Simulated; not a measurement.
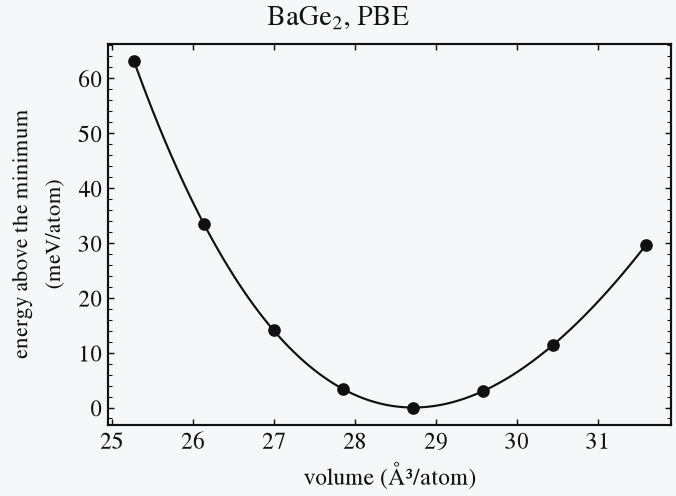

**Figure.** Energy above the minimum against volume for BaGe₂, space group I4_1/amd (No. 141).

A third-order Birch–Murnaghan fit gives V0 = 28.72 Å³/atom, B0 = 39.1 GPa and B′ = 4.3. The energy above the minimum is 63.1 meV/atom at volume 25.274 Å³/atom and 29.6 meV/atom at 31.592 Å³/atom; the lowest computed point is at volume 28.720 Å³/atom (0.0 meV/atom), in a single well. The solid is metallic at every point.

How it was computed, with an electronic-structure code: third-order Birch-Murnaghan fit to density functional energies at scaled volumes of the given relaxed cell, shape and atoms relaxed at each volume; energies count from the fitted minimum; plane waves with PAW datasets, Γ-centred k mesh. Level: PBE, no spin polarisation.

```
       setting     value
   wave cutoff    420 eV
        k mesh  10×10×10
   occupations  Gaussian
smearing width    0.1 eV
```

Cell as given: a = 8.178 Å, b = 8.178 Å, c = 8.178 Å, α = 145.76°, β = 145.76°, γ = 49.20°; 6 atoms.

Wall time of the runs with 6 atoms in the input, where recorded: PBE fixed-volume relaxation (7 runs), 79 s to 1.8 min each; PBE cell relaxation, 1.9 min. They ran on one thread of Intel Xeon 6975P-C (Granite Rapids). The times give a sense of scale, and aren't a controlled comparison. The hosts were shared, and the program was a development build.
